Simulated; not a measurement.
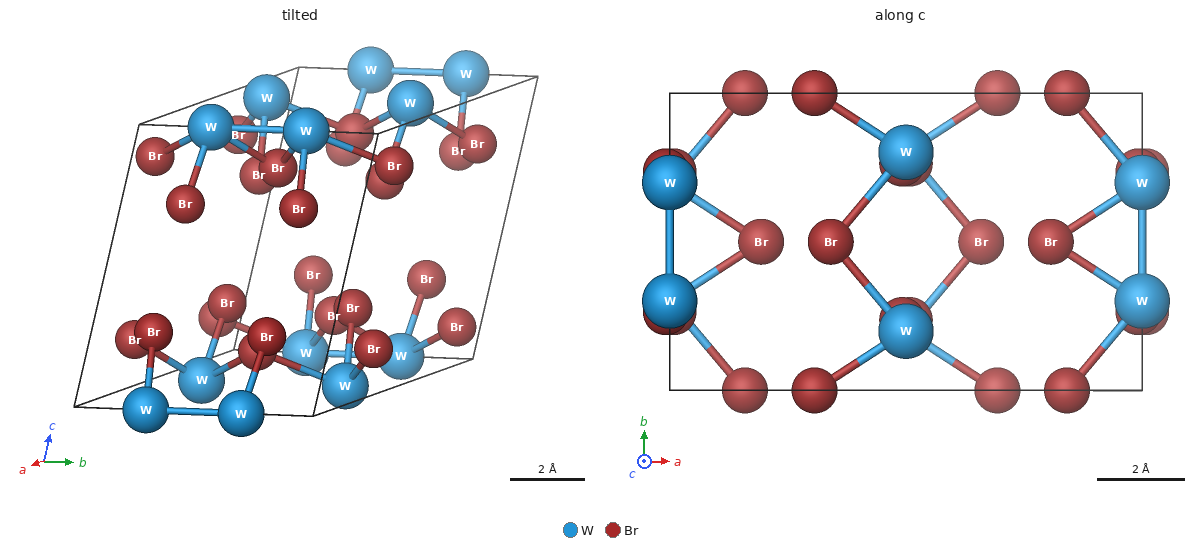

Drawn in the ball-and-stick manner and seen slightly off an axis and along the c axis. The edges of the conventional unit cell are marked. Cell: a = 13.99 Å, b = 6.87 Å, c = 9.13 Å, α = 90.00°, β = 128.65°, γ = 90.00°.

The initial geometry was a structure listed in the Materials Project. Earlier steps of the study may have refined or changed the cell and positions. A calculation with the program used it as input.

### What can be read from this drawing?

The compound is WBr4. Space group: C2/m (No. 12). Lattice: base-centred monoclinic. In the cell are 4 W, 16 Br, which makes 4 formula units. Each W has six Br and one W (about 2.5 to 2.7 Å to Br, 2.7 Å to W). Br takes three kinds of site: 8j with one W at about 2.5 Å; 4i with two W in a bent arrangement at about 2.5 Å; 4i with two W in a bent arrangement at about 2.7 Å. The bonds build WBr4 chains along [010].

Computational set-up: DFT PBE, scalar-relativistic, plane waves, PAW, a cutoff energy of 420 eV, k-points about 0.18 Å⁻¹ apart, Gaussian smearing of 0.01 eV, no spin polarisation.

### What is the band gap, if any?

A semiconductor at this level, with a gap of 0.26 eV, indirect.

### Predict the Bader charges.

W +1.51 e; Br -0.44 to -0.32 e.

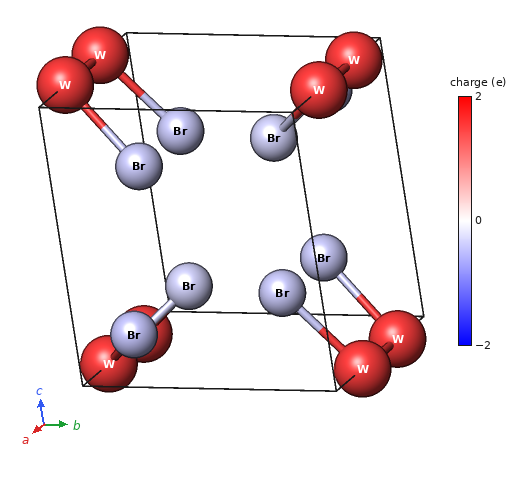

The atoms coloured by those charges. The run's cell of 10 atoms is drawn in a reduced setting, so axes and origin can differ from the first picture.

### Is this the optimised geometry for these settings?

Yes. All forces vanish to within 0.01 eV/Å. The pressure is 0.0 GPa, close to zero.

Cost: the PBE single point behind this (10 atoms in its input) took 8.3 min of wall time on one thread of Arm Neoverse V2, with a peak memory of 2.1 GiB. Command: `dft run input.yaml --threads 1 --pin off --max-ram 2560MiB --backend cpu --events-out ev --progress --plain --runs-dir out`. The host was shared, and the program was a development build.
